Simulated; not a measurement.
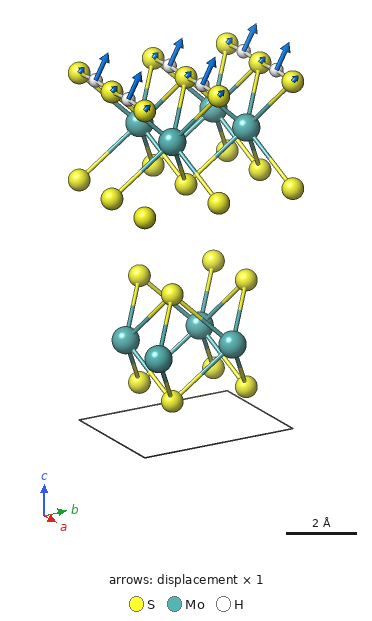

A constrained relaxation of a slab of composition Mo₂HS₄ (cut from the R3m phase). The starting structure is drawn; blue arrows show the displacements, at their true length.

A ball-and-stick model of the 2 × 2 repeat of the cell, outlined in the plane, without the vacuum, seen slightly off an axis.

Case: H put at a bridge S-S site. The slab is the (0 0 1) face of MoS2 with H on it. 3 atoms are held fixed.

Method: DFT PBE+D3(BJ), scalar-relativistic, plane waves, PAW. (plane-wave cutoff 420 eV; k-point mesh 9 × 9 × 1; occupations gaussian; smearing width 0.05 eV; collinear spin; dipole correction; atoms relaxed in a fixed cell; force threshold 0.03 eV/Å; at most 70 steps)

### What did the optimiser do to the structure, and how much energy did it gain?

Over 9 accepted moves (11 points after the start) the energy falls by 0.598 eV per cell of the calculation. Largest force component left free by the constraints: 2.1 eV/Å at the start, 0.0069 eV/Å at the end. The line search rejected the trial step at point 5 of the run, counted from 0. 1 step only repeated the SCF at the same geometry. The atom that moves furthest is the H atom (0.90 Å at 26° to the normal (+c side)). By element the largest moves are H 0.90 Å, S 0.24 Å, Mo 0.04 Å. The lattice vectors keep their values. Among the contacts that change: Mo–S 2.403 → 2.577 Å, H–S 1.578 → 1.736 Å, Mo–S 2.403 → 2.439 Å, Mo–S 2.401 → 2.376 Å. Bond angles that change, for instance: S–H–S 175.6° → 130.4°, H–S–H 175.6° → 130.4°, Mo–S–H 132.9° → 151.5°. The program noted that the starting moments weren't kept.

Limits of the set-up: the periodic images lie only 3.2 Å apart, so the values are limited by the cell's size.

Run time: the PBE+D3(BJ) relaxation behind this (7 atoms in its input) took 8.2 min of wall time on 2 threads of Arm Neoverse V2, with a peak memory of 0.77 GiB. Launch command: `dft run input.yaml --threads 2 --pin off --max-ram 5120MiB --backend cpu --events-out ev --progress --plain --runs-dir out`. The host was shared, and the program was a development build.
